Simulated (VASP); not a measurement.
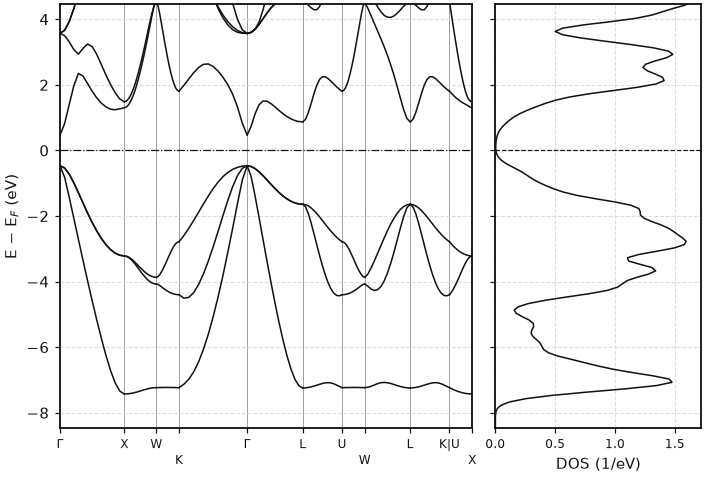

Band structure and density of states. Energies are counted from the Fermi level, put mid-gap where there is a gap. The DOS curve is built from the levels of the k mesh with Gaussians 0.55 eV wide, which also blur the band edges; ripples of that width can come from the mesh.

Q: Which Bravais lattice do the labels of the path belong to?

A: A face-centred cubic lattice: the path Γ–X–W–K–Γ–L–U–W–L–K|U–X runs through the special points of its Brillouin zone.

This input was run:

INCAR:
```
PREC = Accurate ; ENCUT = 520
EDIFF = 1E-6 ; ISMEAR = 0
SIGMA = 0.02 ; LREAL = F
LASPH = T ; NELM = 80
ALGO = Normal ; ISIF = 2
LWAVE = F ; LCHARG = F
METAGGA = R2SCAN ; LMIXTAU = T
NBANDS = 16
```

KPOINTS:
```
Automatic mesh
0
Gamma
  8 8 8
```

POSCAR:
```
GaAs                                    
1.0
    0.0000000000      2.8336428620      2.8336428620
    2.8336428620      0.0000000000      2.8336428620
    2.8336428620      2.8336428620      0.0000000000
  Ga              As            
     1     1
Direct
     0.0000000000000000    0.0000000000000000    0.0000000000000000
     0.7500000000000000    0.7500000000000000    0.7500000000000000
```

KPOINTS_OPT:
```
path GXWKGLUWLK,UX
15
line-mode
reciprocal
 0.0000000000  0.0000000000  0.0000000000  G
 0.5000000000  0.0000000000  0.5000000000  X

 0.5000000000  0.0000000000  0.5000000000  X
 0.5000000000  0.2500000000  0.7500000000  W

 0.5000000000  0.2500000000  0.7500000000  W
 0.3750000000  0.3750000000  0.7500000000  K

 0.3750000000  0.3750000000  0.7500000000  K
 0.0000000000  0.0000000000  0.0000000000  G

 0.0000000000  0.0000000000  0.0000000000  G
 0.5000000000  0.5000000000  0.5000000000  L

 0.5000000000  0.5000000000  0.5000000000  L
 0.6250000000  0.2500000000  0.6250000000  U

 0.6250000000  0.2500000000  0.6250000000  U
 0.5000000000  0.2500000000  0.7500000000  W

 0.5000000000  0.2500000000  0.7500000000  W
 0.5000000000  0.5000000000  0.5000000000  L

 0.5000000000  0.5000000000  0.5000000000  L
 0.3750000000  0.3750000000  0.7500000000  K

 0.6250000000  0.2500000000  0.6250000000  U
 0.5000000000  0.0000000000  0.5000000000  X
```

System: zincblende GaAs, space group F-43m (No. 216), 2 atoms in the primitive cell.

Method: r2SCAN, VASP PAW PBE potentials, release 64 (Ga_d, As), no spin polarisation, no spin-orbit coupling, 8×8×8 k mesh, 520 eV cutoff, Gaussian smearing of 0.02 eV (VASP 6.6.1).

Q: What does the band structure say about the gap?

A: The material is gapped. The gap along this path is 0.94 eV and direct: both edges lie at Γ.

Q: How many bands meet at the valence-band top?

A: Three bands meet at the valence-band top at Γ: it is triply degenerate (spin aside).

Q: What are the direct gaps at X, U and K?

A: The direct gaps are 4.52 eV at X, 4.59 eV at U and 4.59 eV at K.

The PAW data sets were made with another functional. Spin-orbit coupling is left out, which matters for As. LDA, GGA and most meta-GGA functionals understate gaps. The cell was derived from a database entry in an earlier step, so it needn't be the measured one.

The r2SCAN band structure behind this (2 atoms in its input) took 2.4 min of wall time on one MPI rank of Intel Xeon 6975P-C (Granite Rapids). Command: `mpirun -np 1 vasp_std > vasp.out`. The host was shared, so the time is rough.
